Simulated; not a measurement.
**Geometry relaxation of MgO (part 3 of 3)**

The same run, continued: MgO (slab, 40 atoms in the cell); DFT PBE, scalar-relativistic, plane waves, PAW, no spin polarisation; cutoff 420 eV, 2×6×1 k-mesh, Gaussian smearing of 0.05 eV. The structure derives from an entry of the Crystallography Open Database. The input holds or restrains some coordinates. It belongs to a series of runs on one base structure; here: stripe over 1 of 3 cells, two steps.

## Output, continued
```
  k-point 7: bands = ["-73.1568", "-73.1568", "-73.1394", "-73.1394", "-73.0301", "-73.0301", "-73.0130", "-73.0130", "-72.7304", "-72.7304", "-72.6221", "-72.6221", "-72.6033", "-72.6033", "-72.5306", "-72.5306", "-72.4079", "-72.4079", "-72.3773", "-72.3773", "-39.9783", "-39.9783", "-39.9753", "-39.9753", "-39.9181", "-39.9181", "-39.8707", "-39.8707", "-39.8573", "-39.8573", "-39.8491", "-39.8491", "-39.8444", "-39.8444", "-39.8385", "-39.8385", "-39.7630", "-39.7630", "-39.7571", "-39.7571",
      "-39.7401", "-39.7401", "-39.7236", "-39.7236", "-39.5598", "-39.5598", "-39.4641", "-39.4641", "-39.4594", "-39.4594", "-39.4543", "-39.4543", "-39.3739", "-39.3739", "-39.3718", "-39.3718", "-39.3652", "-39.3652", "-39.3479", "-39.3479", "-39.3279", "-39.3279", "-39.3072", "-39.3072", "-39.2882", "-39.2882", "-39.2719", "-39.2719", "-39.1882", "-39.1882", "-39.1671", "-39.1671", "-39.1619", "-39.1619", "-39.1424", "-39.1424", "-39.1387", "-39.1387", "-39.1267", "-39.1267",
      "-16.2634", "-16.2634", "-16.1885", "-16.1885", "-15.9953", "-15.9953", "-15.9477", "-15.9477", "-15.7255", "-15.7255", "-15.7085", "-15.7085", "-15.6581", "-15.6581", "-15.6073", "-15.6073", "-15.5451", "-15.5451", "-15.1695", "-15.1695", "-4.1242", "-4.1242", "-4.0503", "-4.0503", "-3.5629", "-3.5629", "-3.4890", "-3.4890", "-3.4570", "-3.4570", "-3.4267", "-3.4267", "-3.3692", "-3.3692", "-2.9153", "-2.9153", "-2.8538", "-2.8538", "-2.6926", "-2.6926",
      "-1.9135", "-1.9135", "-1.8855", "-1.8855", "-1.7322", "-1.7322", "-1.6105", "-1.6105", "-1.3521", "-1.3521", "-1.3378", "-1.3378", "-1.2901", "-1.2901", "-1.1811", "-1.1811", "-0.9775", "-0.9775", "-0.8838", "-0.8838", "-0.8517", "-0.8517", "-0.7205", "-0.7205", "-0.6749", "-0.6749", "-0.6509", "-0.6509", "-0.6365", "-0.6365", "-0.5597", "-0.5597", "-0.5260", "-0.5260", "-0.4562", "-0.4562", "-0.3719", "-0.3719", "-0.2232", "-0.2232",
      "5.0070", "5.0070", "5.3970", "5.3970", "5.3984", "5.3984", "6.0326", "6.0326", "6.2672", "6.2672", "6.4851", "6.4851", "7.2682", "7.2682", "7.3199", "7.3199", "7.5063", "7.5063", "7.6115", "7.6115", "7.7951", "7.7951", "8.1113", "8.1113", "8.3307", "8.3307", "8.4692", "8.4692", "8.5122", "8.5122", "8.6442", "8.6442", "9.0499", "9.0499", "9.0790", "9.0790", "9.2835", "9.2835", "9.4700", "9.4700"]
--- Relaxed structure (6 steps of the walk, 6 accepted, 0 SCFs on fresh bases) ---
  F+E_penalty+E_count = -49874.91102575 eV   max|allowed force component| = 4.113e-3 eV/Å
  atoms:
    - { symbol: Mg, position: [-1.666670551569993e-11, 0.0, 0.081607974] }
    - { symbol: O, position: [0.1666666666833333, 0.0, 0.081607974] }
    - { symbol: Mg, position: [0.0008067690793081621, 0.5, 0.20155748145425068] }
    - { symbol: O, position: [0.16630112435012628, 0.5, 0.20192637527211665] }
    - { symbol: Mg, position: [0.16585989758735842, 0.0, 0.20155748145425068] }
    - { symbol: O, position: [0.0003655423165403377, 0.0, 0.20192637527211665] }
    - { symbol: Mg, position: [0.1666666666833333, 0.5, 0.081607974] }
    - { symbol: O, position: [-1.666670551569993e-11, 0.5, 0.081607974] }
    - { symbol: Mg, position: [0.3333333333333333, 0.0, 0.081607974] }
    - { symbol: O, position: [0.4999999999833333, 0.0, 0.081607974] }
    - { symbol: Mg, position: [0.3338613239254376, 0.5, 0.19667533911417395] }
    - { symbol: O, position: [0.5008724289139104, 0.5, 0.19501673035664602] }
    - { symbol: Mg, position: [0.50106517434022, 0.0, 0.1953447896495739] }
    - { symbol: O, position: [0.3337986255881723, 0.0, 0.19601832052428386] }
    - { symbol: Mg, position: [0.4999999999833333, 0.5, 0.081607974] }
    - { symbol: O, position: [0.3333333333333333, 0.5, 0.081607974] }
    - { symbol: Mg, position: [0.6666666666833334, 0.0, 0.081607974] }
    - { symbol: O, position: [0.8333333333333335, 0.0, 0.081607974] }
    - { symbol: Mg, position: [0.6656014923264467, 0.5, 0.1953447896495739] }
    - { symbol: O, position: [0.8328680410784944, 0.5, 0.19601832052428386] }
    - { symbol: Mg, position: [0.8328053427412292, 0.0, 0.19667533911417395] }
    - { symbol: O, position: [0.6657942377527564, 0.0, 0.19501673035664602] }
    - { symbol: Mg, position: [0.8333333333333335, 0.5, 0.081607974] }
    - { symbol: O, position: [0.6666666666833334, 0.5, 0.081607974] }
    - { symbol: Mg, position: [-0.01722390610870334, 0.0, 0.3221371957264071] }
    - { symbol: O, position: [0.18057423985124768, 0.0, 0.320554165011984] }
    - { symbol: Mg, position: [0.18389057277536994, 0.5, 0.3221371957264071] }
    - { symbol: O, position: [-0.013907573184581105, 0.5, 0.320554165011984] }
    - { symbol: Mg, position: [0.34378608676273176, 0.0, 0.30815574939277096] }
    - { symbol: O, position: [0.5031141820238849, 0.0, 0.3121877480171853] }
    - { symbol: Mg, position: [0.5028269232452179, 0.5, 0.3094843998443059] }
    - { symbol: O, position: [0.34348094833693227, 0.5, 0.3107986398341216] }
    - { symbol: Mg, position: [0.663839743421449, 0.0, 0.3094843998443059] }
    - { symbol: O, position: [0.8231857183297342, 0.0, 0.3107986398341216] }
    - { symbol: Mg, position: [0.8228805799039349, 0.5, 0.30815574939277096] }
    - { symbol: O, position: [0.6635524846427817, 0.5, 0.3121877480171853] }
    - { symbol: Mg, position: [0.010488231122223796, 0.5, 0.4304911759644998] }
    - { symbol: O, position: [0.16479997760141712, 0.5, 0.4341538070723218] }
    - { symbol: Mg, position: [0.15617843554444277, 0.0, 0.4304911759644998] }
    - { symbol: O, position: [0.0018666890652494937, 0.0, 0.4341538070723218] }
--- Löwdin populations: 40 sites ---
  site symbol       q [e]
     0     Mg      8.4534
     1      O      7.3761
     2     Mg      8.4792
     3      O      7.3785
     4     Mg      8.4792
     5      O      7.3785
     6     Mg      8.4534
     7      O      7.3761
     8     Mg      8.4496
     9      O      7.3817
    10     Mg      8.4828
    11      O      7.3957
    12     Mg      8.4843
    13      O      7.3935
    14     Mg      8.4496
    15      O      7.3799
    16     Mg      8.4496
    17      O      7.3799
    18     Mg      8.4843
    19      O      7.3935
    20     Mg      8.4828
    21      O      7.3957
    22     Mg      8.4496
    23      O      7.3817
    24     Mg      8.4767
    25      O      7.3746
    26     Mg      8.4767
    27      O      7.3746
    28     Mg      8.4553
    29      O      7.3906
    30     Mg      8.4383
    31      O      7.3904
    32     Mg      8.4383
    33      O      7.3904
    34     Mg      8.4553
    35      O      7.3906
    36     Mg      8.4475
    37      O      7.3756
    38     Mg      8.4475
    39      O      7.3756
  spilling = 0.009667 (of n_electrons = 320.000000)
```

## File populations.tsv
```
# site	symbol	l	j	q
# orbitals = lowdin
# n_electrons = 320.000000
# spilling = 0.009667
0	Mg	0_2S	-	1.997236
0	Mg	0_3S	-	0.456302
0	Mg	1_2P	-	5.999833
1	O	0_2S	-	1.870545
1	O	1_2P	-	5.505583
2	Mg	0_2S	-	1.996445
2	Mg	0_3S	-	0.482926
2	Mg	1_2P	-	5.999818
3	O	0_2S	-	1.860401
3	O	1_2P	-	5.518092
4	Mg	0_2S	-	1.996445
4	Mg	0_3S	-	0.482926
4	Mg	1_2P	-	5.999818
5	O	0_2S	-	1.860401
5	O	1_2P	-	5.518092
6	Mg	0_2S	-	1.997236
6	Mg	0_3S	-	0.456302
6	Mg	1_2P	-	5.999833
7	O	0_2S	-	1.870545
7	O	1_2P	-	5.505583
8	Mg	0_2S	-	1.997129
8	Mg	0_3S	-	0.452625
8	Mg	1_2P	-	5.999815
9	O	0_2S	-	1.867099
9	O	1_2P	-	5.514609
10	Mg	0_2S	-	1.995960
10	Mg	0_3S	-	0.487071
10	Mg	1_2P	-	5.999788
11	O	0_2S	-	1.854753
11	O	1_2P	-	5.540915
12	Mg	0_2S	-	1.995817
12	Mg	0_3S	-	0.488707
12	Mg	1_2P	-	5.999779
13	O	0_2S	-	1.855386
13	O	1_2P	-	5.538147
14	Mg	0_2S	-	1.997042
14	Mg	0_3S	-	0.452761
14	Mg	1_2P	-	5.999810
15	O	0_2S	-	1.867884
15	O	1_2P	-	5.512005
16	Mg	0_2S	-	1.997042
16	Mg	0_3S	-	0.452761
16	Mg	1_2P	-	5.999810
17	O	0_2S	-	1.867884
17	O	1_2P	-	5.512005
18	Mg	0_2S	-	1.995817
18	Mg	0_3S	-	0.488707
18	Mg	1_2P	-	5.999779
19	O	0_2S	-	1.855386
19	O	1_2P	-	5.538147
20	Mg	0_2S	-	1.995960
20	Mg	0_3S	-	0.487071
20	Mg	1_2P	-	5.999788
21	O	0_2S	-	1.854753
21	O	1_2P	-	5.540915
22	Mg	0_2S	-	1.997129
22	Mg	0_3S	-	0.452625
22	Mg	1_2P	-	5.999815
23	O	0_2S	-	1.867099
23	O	1_2P	-	5.514609
24	Mg	0_2S	-	1.996604
24	Mg	0_3S	-	0.480333
24	Mg	1_2P	-	5.999804
25	O	0_2S	-	1.866271
25	O	1_2P	-	5.508322
26	Mg	0_2S	-	1.996604
26	Mg	0_3S	-	0.480333
26	Mg	1_2P	-	5.999804
27	O	0_2S	-	1.866271
27	O	1_2P	-	5.508322
28	Mg	0_2S	-	1.996480
28	Mg	0_3S	-	0.459050
28	Mg	1_2P	-	5.999792
29	O	0_2S	-	1.862193
29	O	1_2P	-	5.528393
30	Mg	0_2S	-	1.996730
30	Mg	0_3S	-	0.441757
30	Mg	1_2P	-	5.999805
31	O	0_2S	-	1.860489
31	O	1_2P	-	5.529876
32	Mg	0_2S	-	1.996730
32	Mg	0_3S	-	0.441757
32	Mg	1_2P	-	5.999805
33	O	0_2S	-	1.860489
33	O	1_2P	-	5.529876
34	Mg	0_2S	-	1.996480
34	Mg	0_3S	-	0.459050
34	Mg	1_2P	-	5.999792
35	O	0_2S	-	1.862193
35	O	1_2P	-	5.528393
36	Mg	0_2S	-	1.997302
36	Mg	0_3S	-	0.450423
36	Mg	1_2P	-	5.999735
37	O	0_2S	-	1.875777
37	O	1_2P	-	5.499789
38	Mg	0_2S	-	1.997302
38	Mg	0_3S	-	0.450423
38	Mg	1_2P	-	5.999735
39	O	0_2S	-	1.875777
39	O	1_2P	-	5.499789
```

## Trajectory as extended XYZ (Å, eV, eV/Å), 3 of the 6 frames kept, from step=1 to step=6
```
40
Lattice="12.7611 0.0000 0.0000 0.0000 4.2537 0.0000 0.0000 0.0000 18.3806" Properties=species:S:1:pos:R:3:forces:R:3 step=1 energy=-49874.12004
Mg    0.0000    0.0000    1.5000   -0.0154   0.0000   0.4075
O     2.1269    0.0000    1.5000   -0.0200   0.0000  -0.4142
Mg    0.0000    2.1269    3.6269   -0.0822   0.0000  -0.1525
O     2.1269    2.1269    3.6269   -0.1373   0.0000   0.0759
Mg    2.1269    0.0000    3.6269    0.0822   0.0000  -0.1525
O     0.0000    0.0000    3.6269    0.1373   0.0000   0.0759
Mg    2.1269    2.1269    1.5000    0.0154   0.0000   0.4075
O     0.0000    2.1269    1.5000    0.0200   0.0000  -0.4142
Mg    4.2537    0.0000    1.5000    0.0308   0.0000   0.4421
O     6.3806    0.0000    1.5000   -0.0196   0.0000  -0.4615
Mg    4.2537    2.1269    3.6269    0.0974   0.0000   0.0983
O     6.3806    2.1269    3.6269    0.0210   0.0000  -0.0740
Mg    6.3806    0.0000    3.6269    0.0217   0.0000   0.0389
O     4.2537    0.0000    3.6269   -0.1076   0.0000  -0.0174
Mg    6.3806    2.1269    1.5000    0.0150   0.0000   0.4644
O     4.2537    2.1269    1.5000   -0.0403   0.0000  -0.4440
Mg    8.5074    0.0000    1.5000   -0.0150   0.0000   0.4644
O    10.6343    0.0000    1.5000    0.0403   0.0000  -0.4440
Mg    8.5074    2.1269    3.6269   -0.0217   0.0000   0.0389
O    10.6343    2.1269    3.6269    0.1076   0.0000  -0.0174
Mg   10.6343    0.0000    3.6269   -0.0974   0.0000   0.0983
O     8.5074    0.0000    3.6269   -0.0210   0.0000  -0.0740
Mg   10.6343    2.1269    1.5000   -0.0308   0.0000   0.4421
O     8.5074    2.1269    1.5000    0.0196   0.0000  -0.4615
Mg    0.0000    0.0000    5.7537   -0.5911   0.0000   0.5833
O     2.1269    0.0000    5.7537    0.5466   0.0000   0.4107
Mg    2.1269    2.1269    5.7537    0.5911   0.0000   0.5833
O     0.0000    2.1269    5.7537   -0.5466   0.0000   0.4107
Mg    4.2537    0.0000    5.7537    0.5980   0.0000  -0.9451
O     6.3806    0.0000    5.7537   -0.0025   0.0000   0.4272
Mg    6.3806    2.1269    5.7537   -0.0720   0.0000  -0.4187
O     4.2537    2.1269    5.7537    0.3889   0.0000  -0.0663
Mg    8.5074    0.0000    5.7537    0.0720   0.0000  -0.4187
O    10.6343    0.0000    5.7537   -0.3889   0.0000  -0.0663
Mg   10.6343    2.1269    5.7537   -0.5980   0.0000  -0.9451
O     8.5074    2.1269    5.7537    0.0025   0.0000   0.4272
Mg    0.0000    2.1269    7.8806    1.6231   0.0000  -0.2638
O     2.1269    2.1269    7.8806   -0.4567   0.0000   0.3089
Mg    2.1269    0.0000    7.8806   -1.6231   0.0000  -0.2638
O     0.0000    0.0000    7.8806    0.4567   0.0000   0.3089
40
Lattice="12.7611 0.0000 0.0000 0.0000 4.2537 0.0000 0.0000 0.0000 18.3806" Properties=species:S:1:pos:R:3:forces:R:3 step=3 energy=-49874.81620
Mg    0.0000    0.0000    1.5000    0.0177   0.0000   0.5268
O     2.1269    0.0000    1.5000   -0.0507   0.0000  -0.3134
Mg    0.0010    2.1269    3.6605    0.1013   0.0000   0.0563
O     2.1261    2.1269    3.6765   -0.0692   0.0000  -0.0245
Mg    2.1258    0.0000    3.6605   -0.1013   0.0000   0.0563
O     0.0008    0.0000    3.6765    0.0692   0.0000  -0.0245
Mg    2.1269    2.1269    1.5000   -0.0177   0.0000   0.5268
O     0.0000    2.1269    1.5000    0.0507   0.0000  -0.3134
Mg    4.2537    0.0000    1.5000   -0.0026   0.0000   0.3800
O     6.3806    0.0000    1.5000   -0.0269   0.0000  -0.5220
Mg    4.2617    2.1269    3.6197   -0.0618   0.0000   0.0050
O     6.3873    2.1269    3.5990    0.0323   0.0000  -0.0263
Mg    6.3899    0.0000    3.6127    0.0412   0.0000  -0.1073
O     4.2571    0.0000    3.6026   -0.0339   0.0000   0.0364
Mg    6.3806    2.1269    1.5000    0.0171   0.0000   0.3531
O     4.2537    2.1269    1.5000   -0.0719   0.0000  -0.4496
Mg    8.5074    0.0000    1.5000   -0.0171   0.0000   0.3531
O    10.6343    0.0000    1.5000    0.0719   0.0000  -0.4496
Mg    8.4981    2.1269    3.6127   -0.0412   0.0000  -0.1073
O    10.6309    2.1269    3.6026    0.0339   0.0000   0.0364
Mg   10.6262    0.0000    3.6197    0.0618   0.0000   0.0050
O     8.5006    0.0000    3.5990   -0.0323   0.0000  -0.0263
Mg   10.6343    2.1269    1.5000    0.0026   0.0000   0.3800
O     8.5074    2.1269    1.5000    0.0269   0.0000  -0.5220
Mg   -0.0880    0.0000    5.8696   -0.3697   0.0000   0.1711
O     2.1865    0.0000    5.8579    0.3045   0.0000   0.0374
Mg    2.2149    2.1269    5.8696    0.3697   0.0000   0.1711
O    -0.0596    2.1269    5.8579   -0.3045   0.0000   0.0374
Mg    4.3427    0.0000    5.6638   -0.0039   0.0000   0.0523
O     6.4058    0.0000    5.7523   -0.0098   0.0000  -0.0345
Mg    6.3996    2.1269    5.6995    0.0042   0.0000   0.0526
O     4.3371    2.1269    5.7134   -0.0631   0.0000  -0.0237
Mg    8.4884    0.0000    5.6995   -0.0042   0.0000   0.0526
O    10.5509    0.0000    5.7134    0.0631   0.0000  -0.0237
Mg   10.5452    2.1269    5.6638    0.0039   0.0000   0.0523
O     8.4821    2.1269    5.7523    0.0098   0.0000  -0.0345
Mg    0.1488    2.1269    7.9343   -0.2091   0.0000  -0.0799
O     2.0988    2.1269    7.9930    0.1244   0.0000  -0.0910
Mg    1.9781    0.0000    7.9343    0.2091   0.0000  -0.0799
O     0.0280    0.0000    7.9930   -0.1244   0.0000  -0.0910
40
Lattice="12.7611 0.0000 0.0000 0.0000 4.2537 0.0000 0.0000 0.0000 18.3806" Properties=species:S:1:pos:R:3:forces:R:3 step=6 energy=-49874.91103
Mg    0.0000    0.0000    1.5000    0.0630   0.0000   0.5727
O     2.1269    0.0000    1.5000   -0.0711   0.0000  -0.2250
Mg    0.0103    2.1269    3.7047    0.0007   0.0000   0.0026
O     2.1222    2.1269    3.7115    0.0012   0.0000  -0.0022
Mg    2.1166    0.0000    3.7047   -0.0007   0.0000   0.0026
O     0.0047    0.0000    3.7115   -0.0012   0.0000  -0.0022
Mg    2.1269    2.1269    1.5000   -0.0630   0.0000   0.5727
O     0.0000    2.1269    1.5000    0.0711   0.0000  -0.2250
Mg    4.2537    0.0000    1.5000   -0.0658   0.0000   0.4088
O     6.3806    0.0000    1.5000   -0.0302   0.0000  -0.6093
Mg    4.2604    2.1269    3.6150   -0.0024   0.0000  -0.0004
O     6.3917    2.1269    3.5845   -0.0012   0.0000   0.0041
Mg    6.3941    0.0000    3.5905    0.0021   0.0000  -0.0038
O     4.2596    0.0000    3.6029    0.0020   0.0000  -0.0001
Mg    6.3806    2.1269    1.5000   -0.0016   0.0000   0.2959
O     4.2537    2.1269    1.5000   -0.0962   0.0000  -0.4419
Mg    8.5074    0.0000    1.5000    0.0016   0.0000   0.2959
O    10.6343    0.0000    1.5000    0.0962   0.0000  -0.4419
Mg    8.4938    2.1269    3.5905   -0.0021   0.0000  -0.0038
O    10.6283    2.1269    3.6029   -0.0020   0.0000  -0.0001
Mg   10.6275    0.0000    3.6150    0.0024   0.0000  -0.0004
O     8.4963    0.0000    3.5845    0.0012   0.0000   0.0041
Mg   10.6343    2.1269    1.5000    0.0658   0.0000   0.4088
O     8.5074    2.1269    1.5000    0.0302   0.0000  -0.6093
Mg   -0.2198    0.0000    5.9211   -0.0018   0.0000   0.0034
O     2.3043    0.0000    5.8920   -0.0026   0.0000  -0.0025
Mg    2.3466    2.1269    5.9211    0.0018   0.0000   0.0034
O    -0.1775    2.1269    5.8920    0.0026   0.0000  -0.0025
Mg    4.3871    0.0000    5.6641    0.0038   0.0000  -0.0001
O     6.4203    0.0000    5.7382   -0.0032   0.0000   0.0026
Mg    6.4166    2.1269    5.6885    0.0041   0.0000  -0.0032
O     4.3832    2.1269    5.7127   -0.0027   0.0000  -0.0003
Mg    8.4713    0.0000    5.6885   -0.0041   0.0000  -0.0032
O    10.5048    0.0000    5.7127    0.0027   0.0000  -0.0003
Mg   10.5009    2.1269    5.6641   -0.0038   0.0000  -0.0001
O     8.4677    2.1269    5.7382    0.0032   0.0000   0.0026
Mg    0.1338    2.1269    7.9127    0.0034   0.0000   0.0020
O     2.1030    2.1269    7.9800    0.0007   0.0000  -0.0031
Mg    1.9930    0.0000    7.9127   -0.0034   0.0000   0.0020
O     0.0238    0.0000    7.9800   -0.0007   0.0000  -0.0031
```

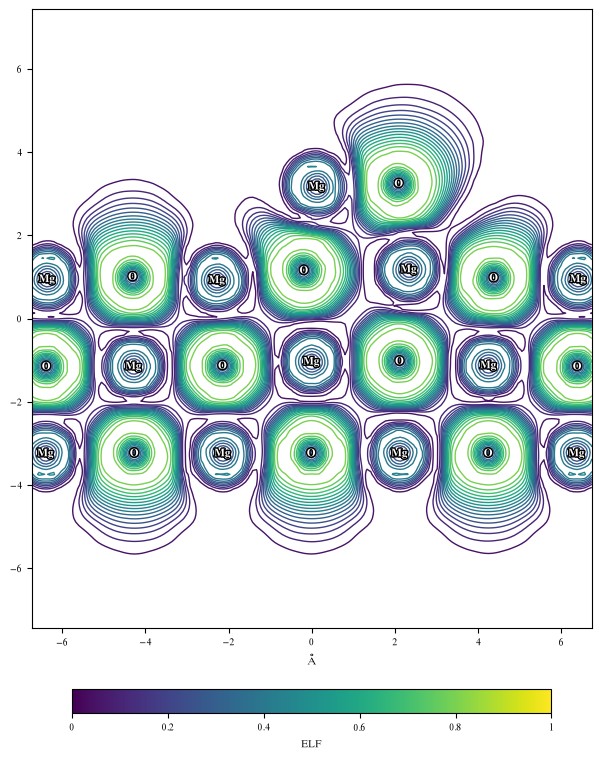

**Figure 1.** Electron localisation function on the (010) plane of the calculation cell, a cut from vacuum to vacuum. Atoms in the plane: Mg and O. Mg–O (1.97 Å): the ELF is about 0.35 at the midpoint. Mg–O (2.03 Å): the ELF is about 0.35 at the midpoint. Mg–O (2.08 Å): the ELF is about 0.30 at the midpoint. Mg–O (2.20 Å): the ELF is about 0.35 at the midpoint (two separate closed shells). The plotted fields are those of the smooth pseudo-waves, so they aren't physical inside the PAW spheres.

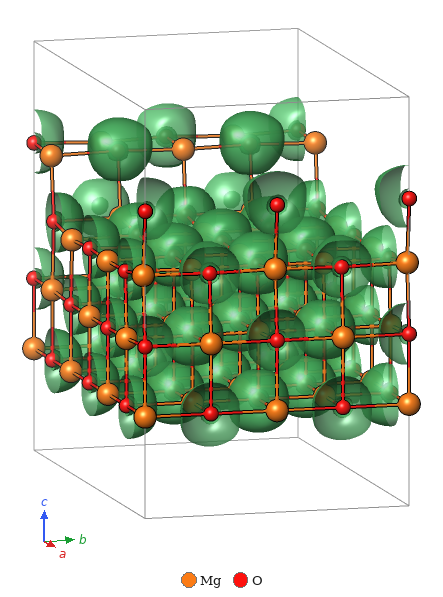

**Figure 2.** Isosurface of the electron localisation function at 0.65 (green), seen slightly off an axis. Only the valence region is drawn (cores and ρ < 0.01 e/Å³ removed). Sticks mark near contacts. Along the contacts the grid gives the following. Mg–O (1.97 Å): the ELF is about 0.35 at the midpoint. Mg–O (2.03 Å): the ELF is about 0.35 at the midpoint.

## Results in brief

```csv
quantity,value
outcome,converged under the restraints of the input
electrons treated,320
free energy,−49874.9110 eV
Fermi energy,1.477 eV
gap on the k-point mesh,3.11 eV
final volume,997.73 Å³
"largest force (length of the vector) at the end, held atoms and coordinates included",0.610 eV/Å
wall time,3.6 min (CPU time 14 min)
peak memory,4 GiB
```

Warnings of the run: the exchange-correlation potential is rough where the density is thin.
